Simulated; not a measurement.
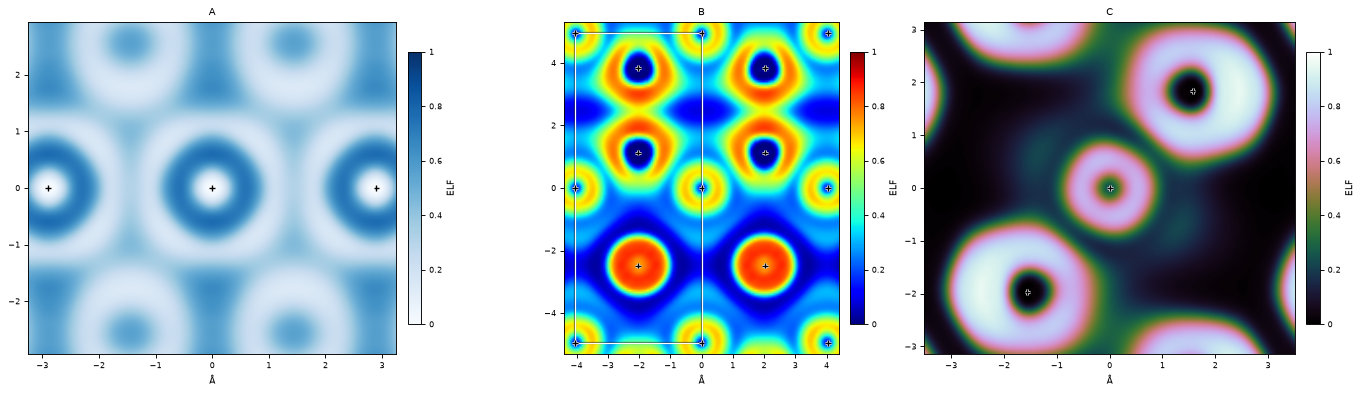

The ELF of 3 systems, each on a plane through atoms (crosses mark nuclei in the plane).

Computed with Kohn-Sham DFT of a periodic cell, PBEsol, built-in PAW.

System 1: MoS2, the (110) plane of the conventional cell. Space group P1; a structure from a database of computed crystals, not necessarily the ambient phase; changed on purpose from its base cell (atoms moved at random by about 0.05 A); not relaxed (largest force 0.6 eV/Å); computed pressure about −5 GPa in this cell.

```cif
data_structure
_symmetry_space_group_name_H-M 'P 1'
_symmetry_Int_Tables_number 1
_cell_length_a 3.2275
_cell_length_b 3.2275
_cell_length_c 6.3125
_cell_angle_alpha 90.000
_cell_angle_beta 90.000
_cell_angle_gamma 120.000
_cell_volume 56.94
loop_
_atom_site_label
_atom_site_type_symbol
_atom_site_fract_x
_atom_site_fract_y
_atom_site_fract_z
_atom_site_occupancy
Mo1 Mo 0.01230 0.99403 0.49930 1
S1 S 0.33340 0.65564 0.74824 1
S2 S 0.64693 0.33381 0.25256 1
```

System 2: CaP2Ru2, the (100) plane of the conventional cell. Space group I4/mmm; a cell that goes back to a database of computed crystals (as listed there, or changed since), not necessarily the ambient phase; computed pressure about −3 GPa in this cell.

```cif
data_structure
_symmetry_space_group_name_H-M 'P 1'
_symmetry_Int_Tables_number 1
_cell_length_a 4.0466
_cell_length_b 4.0466
_cell_length_c 9.9273
_cell_angle_alpha 90.000
_cell_angle_beta 90.000
_cell_angle_gamma 90.000
_cell_volume 162.56
loop_
_atom_site_label
_atom_site_type_symbol
_atom_site_fract_x
_atom_site_fract_y
_atom_site_fract_z
_atom_site_occupancy
Ru1 Ru 0.50000 0.00000 0.25000 1
Ru2 Ru 0.00000 0.50000 0.75000 1
Ru3 Ru 0.00000 0.50000 0.25000 1
Ru4 Ru 0.50000 0.00000 0.75000 1
Ca1 Ca 0.00000 0.00000 0.00000 1
Ca2 Ca 0.50000 0.50000 0.50000 1
P1 P 0.00000 0.00000 0.36429 1
P2 P 0.50000 0.50000 0.86429 1
P3 P 0.00000 0.00000 0.63571 1
P4 P 0.50000 0.50000 0.13571 1
```

System 3: Ta, the (010) plane of the conventional cell. Space group P6₃/mmc; a cell that goes back to a database of computed crystals (as listed there, or changed since), not necessarily the ambient phase; computed pressure about −7 GPa in this cell.

```xyz
2
Lattice="2.9004 0.0000 0.0000 -1.4502 2.5118 0.0000 0.0000 0.0000 5.1663" Properties=species:S:1:pos:R:3 pbc="T T T"
Ta    0.0000    1.6745    1.2916
Ta    1.4502    0.8373    3.8747
```

**Which map belongs to which system?**

Panel A is system 3, Ta: the plane holds Ta. Ta–Ta (2.90 Å): the ELF is about 0.30 at the midpoint. Panel B is system 2, CaP2Ru2: the plane holds Ru, Ca and P. P–Ru (2.32 Å): the ELF peaks at about 0.75 in the valence shell of P, 0.8 Å from its nucleus, and is about 0.40 at the midpoint. Panel C is system 1, MoS2: the plane holds Mo and S. Mo–S (2.42 Å): the ELF peaks at about 0.85 in the valence shell of S, 0.8 Å from its nucleus, and is about 0.40 at the midpoint.

Wall times: PBEsol band structure (2 runs, 2 to 5 atoms), 4.6 to 24 s each on 1 to 2 threads; PBEsol single point (3 atoms), 36 s on one thread. They ran on Arm Neoverse V2 or Intel Xeon at 2.3 GHz. Launch command of the longest: `dft run input.yaml --threads 1 --pin off --max-ram 3584MiB --backend cpu --events-out ev --progress --plain --runs-dir out`. Each time covers all that its run computed. The hosts were shared, and the program was a development build.
